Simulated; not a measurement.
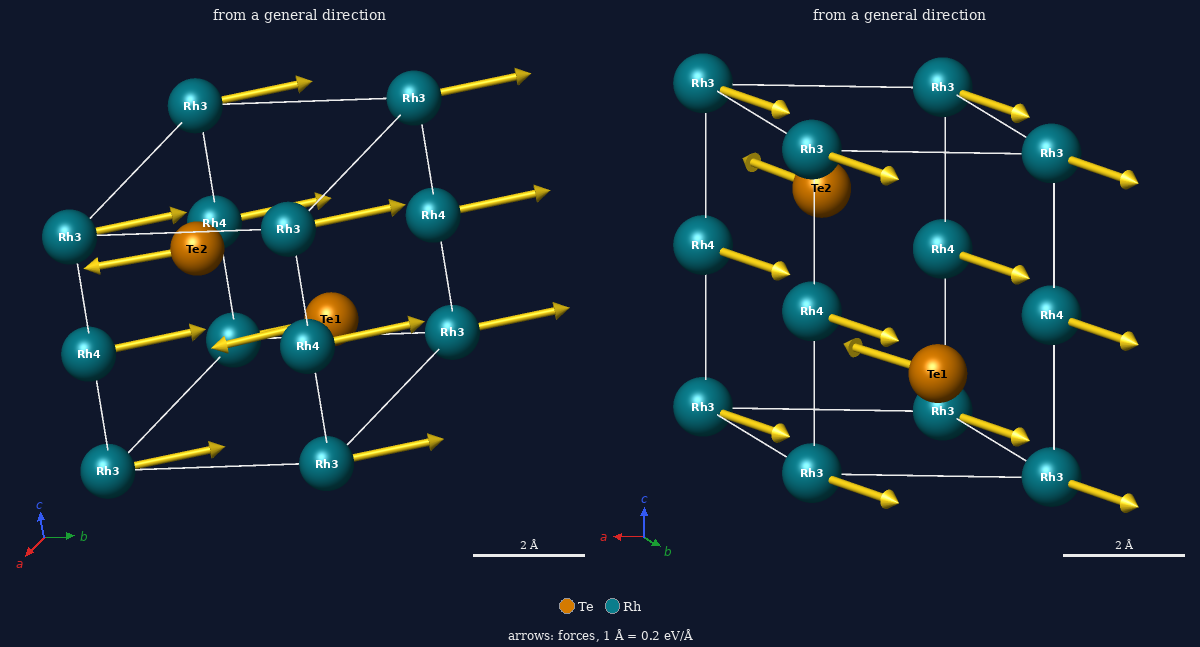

The image is a spheres-only drawing of a crystal, viewed from two general directions. The simulation cell is drawn as a box. The arrows are the computed forces on the atoms.

System: TeRh. The numbers come from an electronic-structure code, DFT PBEsol, scalar-relativistic, plane waves, PAW, using 420 eV cutoff, k-point mesh 12×12×8, Gaussian smearing of 0.15 eV, no spin polarisation.

Question: Are the forces small enough to call this converged?

Answer: No. The atoms still feel forces of up to about 0.36 eV/Å, far above a usual threshold of 0.01 to 0.03 eV/Å.

Question: Mean force by element?

Answer: Mean magnitudes: about Te 0.34 eV/Å, Rh 0.34 eV/Å.

The structure comes from a structure as deposited in the Crystallography Open Database. The cell was then strained or its atoms displaced on purpose. It was the input of a calculation with the program.

The PBEsol single point behind this (4 atoms in its input) took 1.9 min of wall time on one thread of Arm Neoverse V2, with a peak memory of 0.94 GiB. The host was shared, so the time is rough. The program was a development build.
